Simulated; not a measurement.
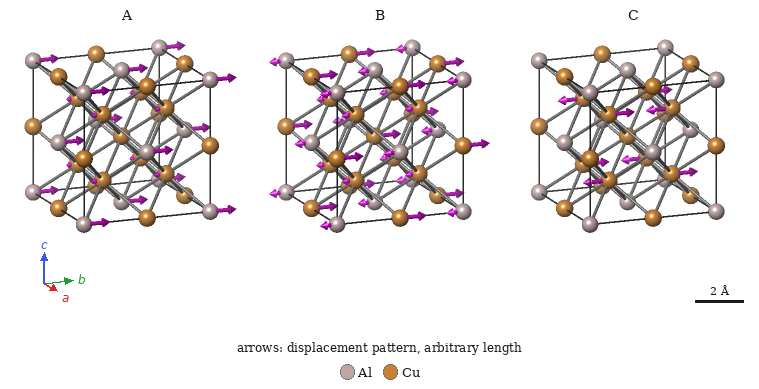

Modes of a crystal of AlCu₃, space group Fm-3m (No. 225), at the zone centre (one member of each degenerate set). Displacements are drawn as purple arrows; their common scale and sign are arbitrary. Style: ball-and-stick. Shown: the conventional cell (4 times the calculation's cell), slightly off an axis. Lengths and directions refer to the drawn axes.

Computed with DFT r2SCAN, scalar-relativistic, plane waves, PAW.

The frequencies depend somewhat on the k-mesh and the smearing.

Which are infrared-active and which Raman-active?

Answer. A is T₁u, infrared-active by symmetry (301 cm⁻¹). B is T₁u, infrared-active by symmetry (195 cm⁻¹). C is T₂g, Raman-active by symmetry (165 cm⁻¹). The crystal has a centre of inversion, so no mode is both. In a metal the free carriers screen the infrared response.

Run time: a run of the r2SCAN phonon calculation behind this took 6.6 min of wall time on one thread of Intel Xeon 6975P-C (Granite Rapids), with a peak memory of 2.5 GiB. The host was shared, so the time is rough. The program was a development build.
